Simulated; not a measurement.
A series of calculations on SnO

Part 1: A change

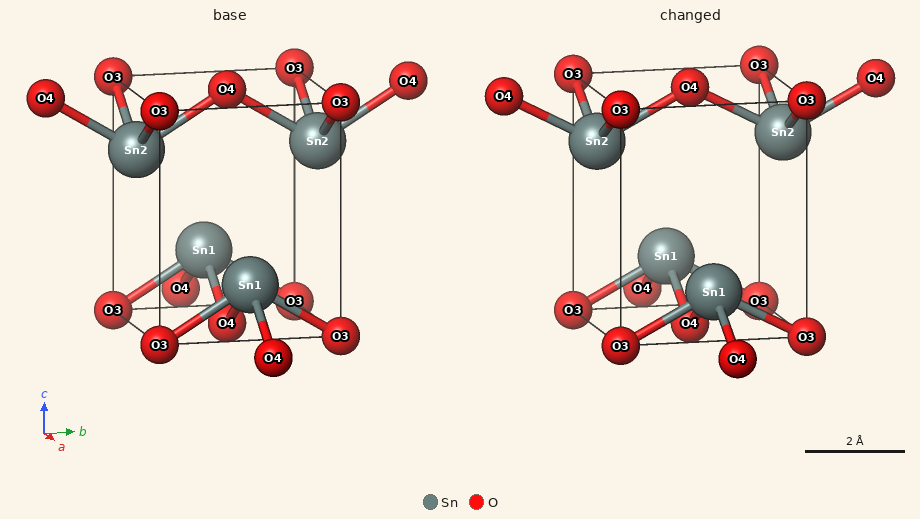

Left: a symmetric starting cell of SnO. Right: the same structure after one change, at the same scale. Style: ball-and-stick. Shown: the cell of the calculation, slightly off an axis.

These are results of an electronic-structure code, DFT PBEsol, scalar-relativistic, plane waves, PAW, not measurements. Set-up: plane-wave cutoff 420 eV; k-point mesh 12 × 12 × 10; occupations gaussian; smearing width 0.1 eV; no spin polarisation.

**What was changed?**

The cell is strained by +1.1 % along c and +2.6 % across it (volume +6.4 %) and the Sn atoms are displaced by 0.14 Å relative to the cell: Sn1 0.14 Å along −c. No relaxation follows. The starting cell wasn't computed here and needn't be at equilibrium, so the pressure needn't be due to the change alone.

**And its effect?**

The pressure is 2.9 GPa (not all of it need come from the change, since the unchanged cell can be under pressure at this level too). The principal stresses (compression positive) are 5.3 GPa along c and 1.6 GPa across it. The largest forces, 1.8 eV/Å, act on Sn1 and Sn2; on Sn1 it points along +c. The forces point straight back along the displacements (cosine −1.00). Some distances before and after: O–Sn 2.224 → 2.202 Å. The space group stays P4/nmm (No. 129).

Part 2: Distortion

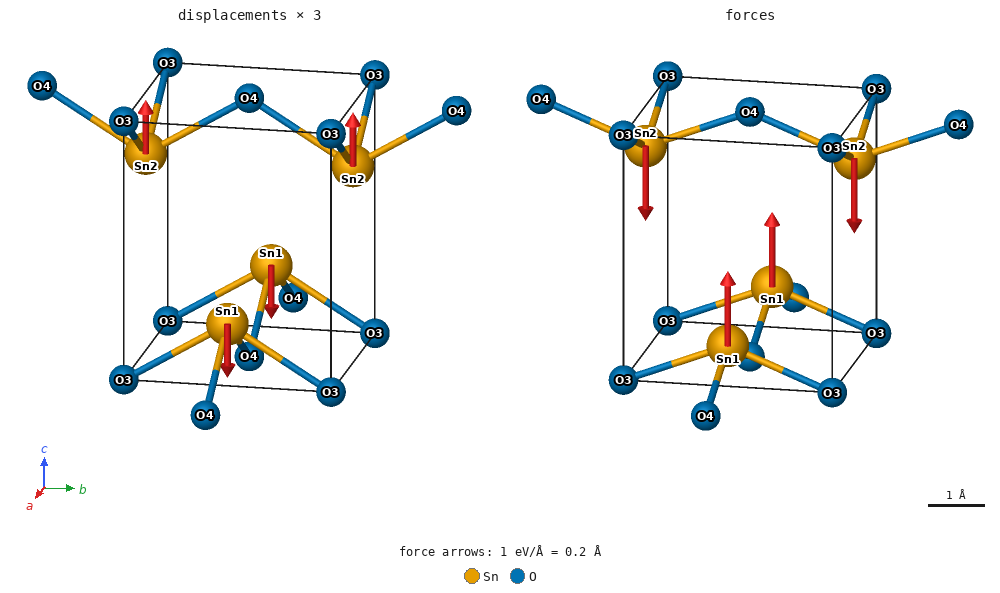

Left: a symmetric starting cell of SnO, with red arrows for the displacements applied to it (without the part that the change of the cell carries along). Right: the displaced structure with the computed forces. Besides, the cell is strained by −5.3 % along c and +0.7 % across it (volume −3.8 %). The picture is a ball-and-stick view of the cell of the calculation, seen from a free direction.

Theory: DFT r2SCAN, scalar-relativistic, plane waves, PAW. (plane-wave cutoff 500 eV; k-point mesh 12 × 12 × 10; occupations gaussian; smearing width 0.1 eV; no spin polarisation)

**Where do the forces point?**

The Sn atoms are displaced by 0.33 Å relative to the cell: Sn2 0.33 Å along +c. No relaxation follows. The starting cell wasn't computed here and needn't be at equilibrium, so the pressure needn't be due to the change alone. The pressure is 32.5 GPa (not all of it need come from the change, since the unchanged cell can be under pressure at this level too). The principal stresses (compression positive) are 20.9 GPa along c and 38.3 GPa across it. The largest forces, 7 eV/Å, act on Sn1 and Sn2; on Sn1 it points along +c. The forces point straight back along the displacements (cosine −1.00). Some distances before and after: O–Sn 2.224 → 2.060 Å. The space group stays P4/nmm (No. 129).

Part 3: Distortion

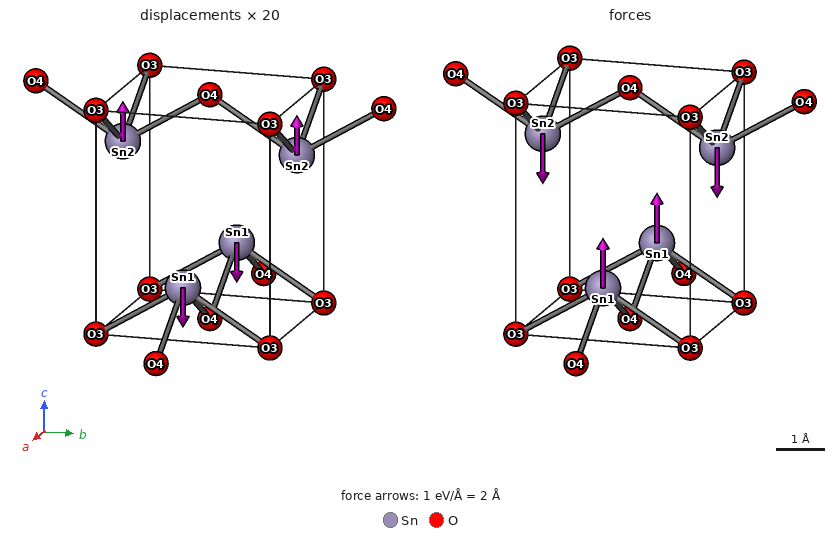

Left: a symmetric starting cell of SnO, with purple arrows for the displacements applied to it (without the part that the change of the cell carries along). Right: the displaced structure with the computed forces. Besides, the cell is strained by +3.2 % along c and +0.2 % across it (volume +3.5 %). The picture is a ball-and-stick view of the cell of the calculation, seen slightly off an axis.

Level of theory: DFT PBE, scalar-relativistic, plane waves, PAW. Set-up: plane-wave cutoff 420 eV; k-point mesh 12 × 12 × 10; occupations gaussian; smearing width 0.1 eV; no spin polarisation.

**How do the forces relate to the distortion?**

The Sn atoms are displaced by 0.04 Å relative to the cell: Sn1 0.04 Å along −c. No relaxation follows. The starting cell wasn't computed here and needn't be at equilibrium, so the pressure needn't be due to the change alone. The space group stays P4/nmm (No. 129). The pressure is 3.9 GPa (not all of it need come from the change, since the unchanged cell can be under pressure at this level too). The principal stresses (compression positive) are 3.1 GPa along c and 4.3 GPa across it. The largest forces, 0.55 eV/Å, act on Sn1 and Sn2; on Sn1 it points along +c. The forces point straight back along the displacements (cosine −1.00).

Wall-clock times with 4 atoms in the input: PBEsol single point, 26 s; PBE single point, 31 s; r2SCAN single point, 78 s. They ran on one thread (processor not recorded). Launch command: `dft run input.yaml --threads 1 --pin off --max-ram 1331MiB --backend cpu --events-out ev --progress --plain --runs-dir out`. Each time covers all that its run computed. The program was a development build.
